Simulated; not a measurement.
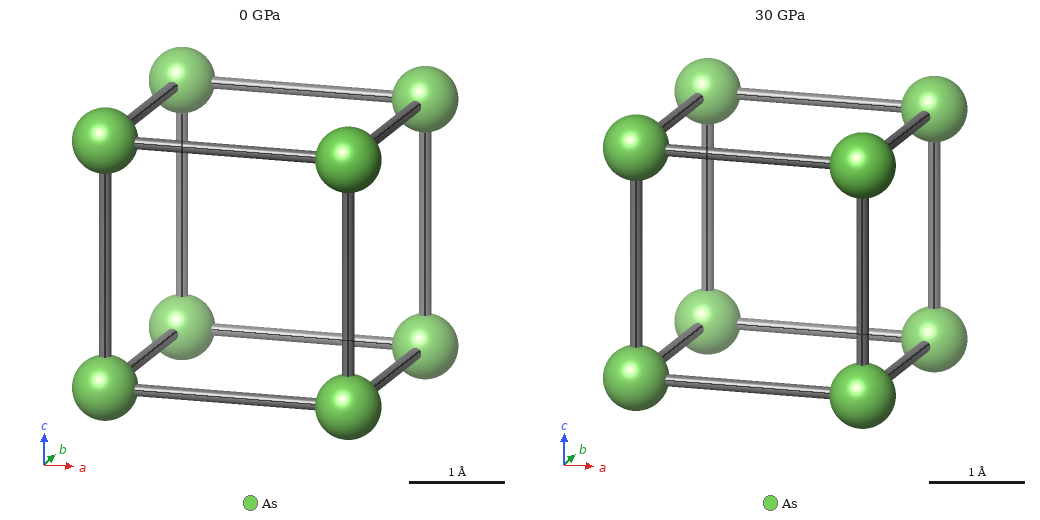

As, simple cubic (α-Po type), space group Pm-3m (No. 221), relaxed (cell and atoms) under a series of hydrostatic pressures; the conventional cell is drawn at the lowest and the highest, to one scale (sticks follow a distance rule). The start was a structure listed in the Materials Project. This isn't the form of As at room conditions, which is rhombohedral.

Alike in all runs: unnamed code; functional PBEsol; potentials built-in PAW; cutoff 420 eV; k mesh 10 × 10 × 10 on the run's cell of 1 atom; occupations fermi-dirac, width 0.05 eV; no spin polarisation; no spin-orbit coupling.

| pressure (GPa) | volume (Å³/atom) | a (Å) |
| --- | --- | --- |
| 0.0 | 19.418 | 2.688 |
| 2.0 | 19.010 | 2.669 |
| 5.0 | ? | ? |
| 10.0 | 17.758 | 2.609 |
| 20.0 | 16.632 | 2.553 |
| 30.0 | 15.707 | 2.504 |

### What equation of state do the given rows imply, and what volume does it predict for the missing row?

The fit gives V0 = 19.40 Å³/atom, B0 = 98 GPa and B0′ = 3.5, which puts the volume at 5.0 GPa at 18.52 Å³/atom. The run gave volume 18.489 Å³/atom; a 2.644 Å.

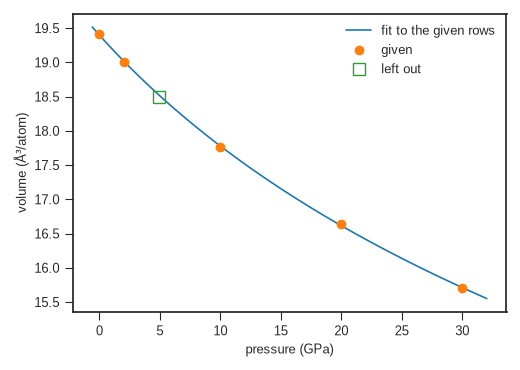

Volume against pressure, with the fit. The structure was kept in its own symmetry, so a change to another phase within this range wouldn't be seen.

Caveat: the plane-wave basis is chosen anew once the cell has moved, so the energies of steps on either side of that aren't comparable.

Time and hardware: 6 timed runs behind this (PBEsol cell relaxation) took 2.4 to 3.5 s of wall time each (median 2.9 s), on 2 threads of Arm Neoverse V1. Launch command: `dft run input.yaml --threads 2 --pin off --max-ram 5632MiB --backend cpu --events-out ev --progress --plain --runs-dir out`. The hosts were shared with other jobs. The program was a development build.
